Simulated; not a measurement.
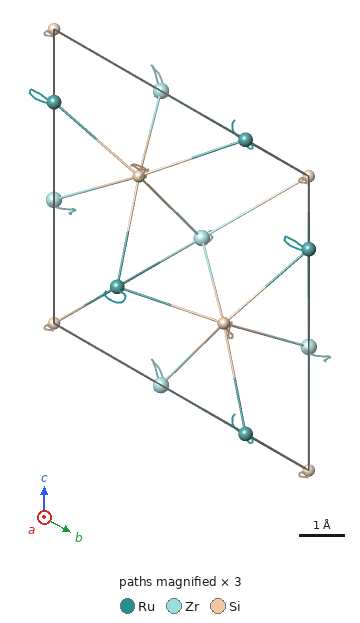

First-principles dynamics of a 9-atom cell of ZrSiRu (set up in P-62m), 120 fs long. Lines trace each atom's path, in the colour of its element; spheres stand at the starting positions. The excursions are magnified 3 times. Seen along the a axis in the reduced simulation cell.

Theory: DFT, PAW plane waves, PBE. Run with plane-wave cutoff 420 eV; k-point mesh 3 × 3 × 4; Gaussian smearing 0.1 eV; Langevin thermostat (NVT); set temperature 900 K; time step 3 fs.

Q: How do the atoms move?

A: In the second half of the run the atoms are, in the root-mean-square, this far from where they began (common drift taken out): Zr 0.15 Å, Ru 0.15 Å, Si 0.08 Å. The run lasts only 120 fs, too short to tell vibration from diffusion.

Limits of the set-up: the k-point mesh is coarse for a cell with partly filled bands.

Cost: 3.7 min on 2 threads of Arm Neoverse V2 (shared host), peak memory 0.53 GiB.
